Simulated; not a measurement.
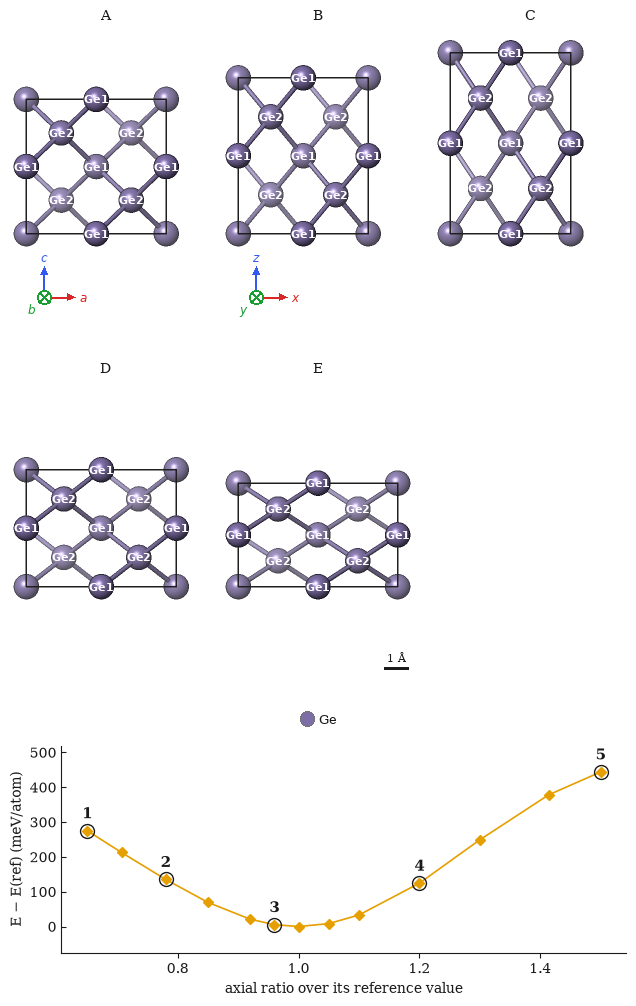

Energy scan for solid Ge (Fd-3m), in which the ratio of the cell's length along z to its lengths across, counted as 1 for the reference, is changed at fixed volume (a tetragonal or Bain path), with the atoms kept at their fractional coordinates. x, y and z are the Cartesian axes of the input. The frames are shuffled; the numbered points of the plot belong to them. A ball-and-stick model of the conventional cell (4 times the calculation's cell), seen along the b axis. Lengths and directions refer to the drawn axes.

These are results of DFT PBE, scalar-relativistic, plane waves, PAW, not measurements. Set-up: plane-wave cutoff 420 eV; k-point mesh 20 × 20 × 20; occupations gaussian; smearing width 0.15 eV; no spin polarisation. Energies (free energies at the smearing named) are counted from the relaxed crystal.

**Match the frames to the points.**

Point 1 is frame E (the relative ratio 0.65, 275 meV/atom); 2 is frame D (the relative ratio 0.78, 135 meV/atom); 3 is frame A (the relative ratio 0.96, 5 meV/atom); 4 is frame B (the relative ratio 1.20, 124 meV/atom); 5 is frame C (the relative ratio 1.50, 444 meV/atom). Of the computed points the lowest is at the relative ratio 1.00, 0 meV/atom. The end points stand at 275 meV/atom (0.65) and 444 meV/atom (1.50). The distortion takes the space group from Fd-3m to I4_1/amd. At the relative ratio 1.50 the cell of the drawing goes a 5.761 → 5.033 Å, b 5.761 → 5.033 Å, c 5.761 → 7.549 Å.

Time and hardware: 13 of the runs behind this (PBE single point; inputs of 2 atoms) took 12 to 44 s of wall time each (median 31 s), on one thread of Arm Neoverse V1. Launch command: `dft run input.yaml --threads 1 --pin off --max-ram 2560MiB --backend cpu --events-out ev --progress --plain --runs-dir out`. The hosts were shared, and the program was a development build.
